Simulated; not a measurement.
Input of the run:

```yaml
crystal:
  lattice:
    - [5.83900561, 0.0, 0.0]
    - [0.0, 5.83900561, 0.0]
    - [0.0, 0.0, 5.83900561]
  atoms:
    - { symbol: Cs, position: [0.0, 0.0, 0.0] }
    - { symbol: Sn, position: [0.5, 0.5, 0.5] }
    - { symbol: Br, position: [0.0, 0.5, 0.5] }
    - { symbol: Br, position: [0.5, 0.5, 0.0] }
    - { symbol: Br, position: [0.5, 0.0, 0.5] }
hamiltonian:
  xc: pbe
  pseudopotentials: { kind: paw_fr }
magnetization:
  noncollinear: true
  spin_orbit: true
kpoints:
  mp_grid: { grid: [4, 4, 4] }
  band_path:
    path:
      - [[0.0, 0.0, 0.0], [0.0, 0.5, 0.0], [0.5, 0.5, 0.0], [0.0, 0.0, 0.0], [0.5, 0.5, 0.5], [0.0, 0.5, 0.0]]
      - [[0.5, 0.5, 0.0], [0.5, 0.5, 0.5]]
    npoints: 14
scf:
  occupations: { method: fermi_dirac, width: 0.05 }
  n_extra_bands: 12
output:
  forces: true
  stress: true
  eigenvalues: true
  fatbands: true
  write_density: true
  write_potential: true
  elf: true
  volumetric_format: npy
```

System: cubic perovskite-type CsSnBr₃, space group Pm-3m, 5 atoms in the cell.

Computed with an electronic-structure code: PBE, built-in PAW, spin-orbit coupling, no magnetisation, 4×4×4 k mesh, 420 eV cutoff.

What does the calculation give for the electronic structure? The path is Γ–X–M–Γ–R–X|M–R.

The bands leave a gap. The gap along this path is 0.14 eV and direct: both edges lie at R. The top valence band spans 2.7 eV and the lowest conduction band 2.8 eV. The direct gaps are 0.14 eV at R, 3.42 eV at X and 4.95 eV at Γ.

LDA, GGA and most meta-GGA functionals understate gaps. The cell is a database's computed one.

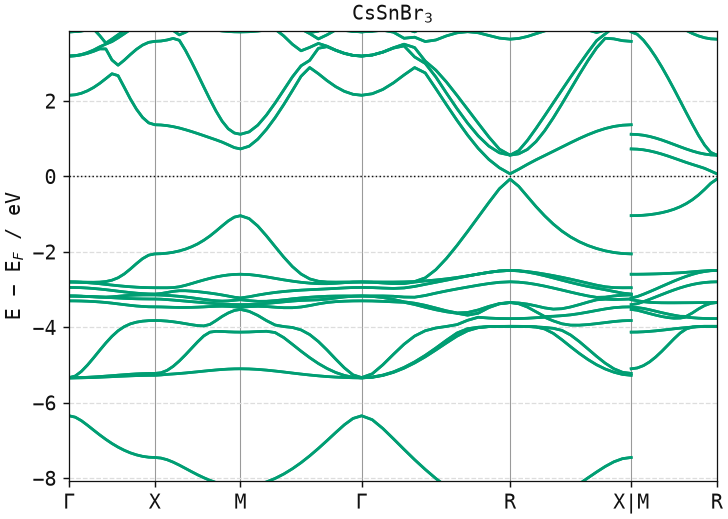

Band structure. Energies are counted from the Fermi level.

The PBE band structure with spin-orbit coupling behind this (5 atoms in its input) took 76 s (wall time) on 2 threads of Intel Xeon Platinum 8488C (Sapphire Rapids), with a peak memory of 1.4 GiB. Command: `dft run input.yaml --threads 2 --pin off --max-ram 5632MiB --backend cpu --events-out ev --progress --plain --runs-dir out`. The host was shared with other jobs. The program was a development build.
